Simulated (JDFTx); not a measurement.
**N: 7 runs along one coordinate**

System: N (P6₃/mmc, 2 atoms in the cell).
Method: Kohn-Sham DFT of a periodic cell, PBE, PseudoDojo-SR-PBE-0.5-standard, no spin polarisation (JDFTx 1.7.0 (patched build)).

The 7 runs differ only in the geometry, by an even scaling of the cell at fixed fractional positions. The structure derives from a Materials Project entry.

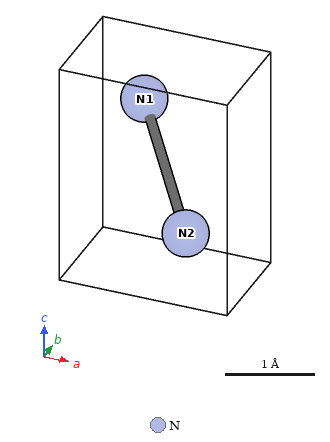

Figure 1. The structure of run 4 (ball-and-stick view of the cell of the calculation, seen slightly off an axis; atoms are numbered from 1 in the order of the input).

### Input of run 4
```
lattice \
    4.7611154386    -2.3805577193     0.0000000000 \
    0.0000000000     4.1232469202     0.0000000000 \
    0.0000000000     0.0000000000     4.6222738803
coords-type Lattice
ion N      0.3333333333     0.6666666667     0.7500000000 1
ion N      0.6666666667     0.3333333333     0.2500000000 1

ion-species pseudo/N.upf
elec-cutoff 42
elec-ex-corr gga-PBE
kpoint-folding 12 12 11
elec-smearing Fermi 0.0018374661
elec-n-bands 10
electronic-SCF nIterations 100 energyDiffThreshold 1e-08
electronic-minimize nIterations 30 energyDiffThreshold 1e-7
forces-output-coords Cartesian

dump-name run.$VAR
dump End Ecomponents EigStats BandEigs Kpoints Forces Stress ElecDensity Dtot KEdensity
```

Command:
```bash
jdftx -c 1 -i N.in -o N.out
```

Run 3 differs from it as follows:
```diff
-    4.7611154386    -2.3805577193     0.0000000000 \
-    0.0000000000     4.1232469202     0.0000000000 \
-    0.0000000000     0.0000000000     4.6222738803
+    4.7291606808    -2.3645803404     0.0000000000 \
+    0.0000000000     4.0955732882     0.0000000000 \
+    0.0000000000     0.0000000000     4.5912509733
```

### Results, with one run withheld

| run | volume per atom (Å³) | free energy per atom, from the lowest run given (meV) | pressure (GPa) |
| --- | --- | --- | --- |
| 1 | 6.320 | 59.87 | 26.86 |
| 2 | 6.454 | 39.71 | 21.21 |
| 3 | 6.589 | ? | ? |
| 4 | 6.723 | 12.62 | 11.29 |
| 5 | 6.858 | 4.97 | 6.92 |
| 6 | 6.992 | 0.86 | 2.89 |
| 7 | 7.127 | 0.00 | −0.86 |

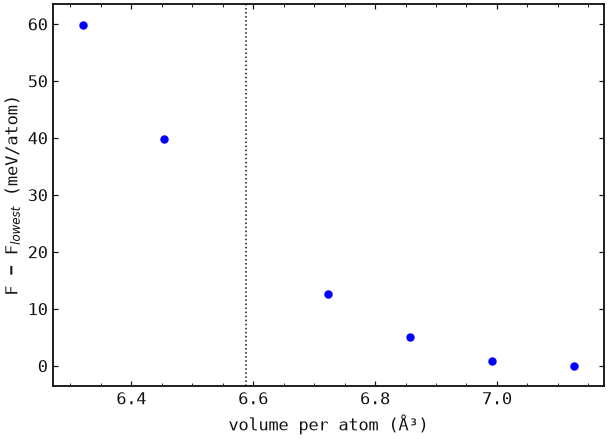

Figure 2. Free energy per atom of the runs given; the dotted line marks run 3.

What should run 3 give?

A cubic polynomial in V^(−2/3) (the Birch–Murnaghan form), fitted to the 6 runs given, misses them by at most 0.02 meV per atom. With x = V^(−2/3) − 0.28038 Å⁻², it reads F = 11.734 + 2445.2 x + 1.2557e+05 x² − 1.017e+05 x³ (meV per atom). At run 3 it gives 24.02 meV per atom, and the run itself gives 24.08. The slope of the fit gives a pressure −dF/dV of 16.06 GPa there, and the run prints 16.03 GPa. The fit has its minimum at 7.098 Å³ per atom, where V d²F/dV² gives 189 GPa. Cell shape and fractional positions are held, so this is the stiffness under even scaling; the relaxed bulk modulus wasn't computed.

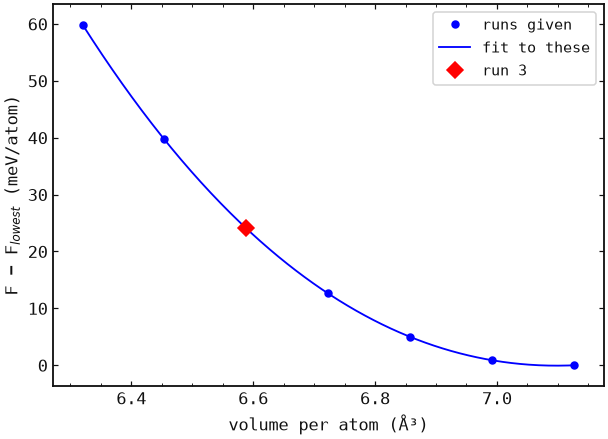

Figure 3. The fit and the withheld run.

### Some lines of the output (run 3)
```
[...]
unit cell volume = 88.9262
     Etot =      -19.6817362198365942
        F =      -19.6820477909440257
	HOMO-LUMO gap: +0.000656
	Optical gap  : +0.000656 at state 11 ( [ +0.000000 +0.083333 +0.454545 ] spin 0 )
```

Run times: 7 timed runs behind this (PBE equation of state; inputs of 2 atoms) needed 27 to 30 s of wall time each (median 29 s), on one thread of Arm Neoverse V1. The hosts were shared with other jobs.
